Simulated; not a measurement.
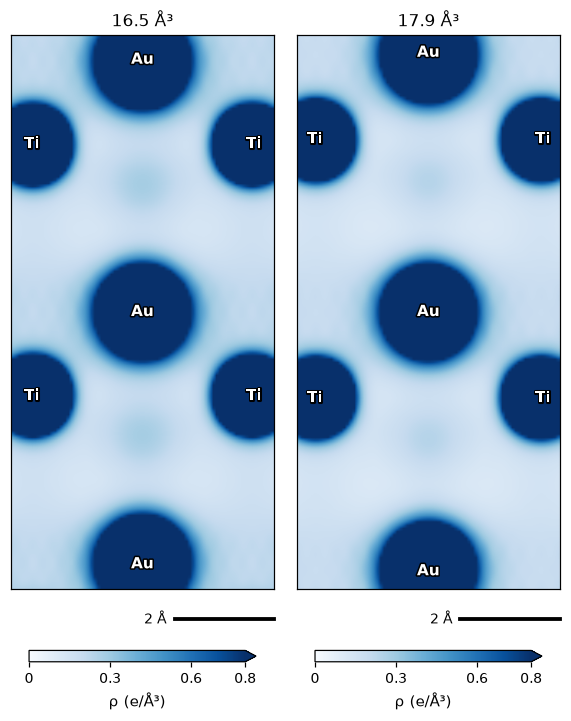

TiAu. The valence pseudo-density of cells scaled evenly to different volumes (given per atom above each panel), on the (110) plane of each (indices in the axes of the cell below), at one length scale and on one colour scale.

A structure from a database of computed crystals, not necessarily the ambient phase.

These are results of Kohn-Sham DFT of a periodic cell, HSE06, built-in PAW, not measurements.

In a PAW calculation such maps are meaningful between the atoms, not at the nuclei.

The largest cell:

```xyz
2
Lattice="3.0063 0.0000 0.0000 -1.5031 2.6035 0.0000 0.0000 0.0000 4.5842" Properties=species:S:1:pos:R:3 pbc="T T T"
Au    0.0000    1.7357    2.2921
Ti    0.0000    0.0000    0.0000
```

| volume (Å³/atom) | Ti–Au contact in the plane (Å) | ρ at its midpoint (e/Å³) | pressure (GPa) | 
| --- | --- | --- | --- |
| 16.53 | 2.798 | 0.293 | 5.1 | 
| 17.24 | 2.837 | ? | ? | 
| 17.94 | 2.875 | 0.259 | −6.2 | 

> Estimate the missing row, and compare with the calculation.

Over the known rows ln ρ falls by 1.60 per Å of Ti–Au distance (the line through the two), which gives 0.275 e/Å³ at 2.837 Å; the calculation gives 0.275 e/Å³. For the pressure, a straight line in volume between the neighbouring rows gives −0.6 GPa; the calculation gives −1.2, lower because pressure rises ever faster on compression.

Cost: 3 timed runs behind this (HSE06 single point; inputs of 2 atoms) needed 11 to 15 s of wall time each, on one NVIDIA H100 GPU, with 2 threads of AMD EPYC 7R13 (Zen 3). The hosts were shared, and the program was a development build.
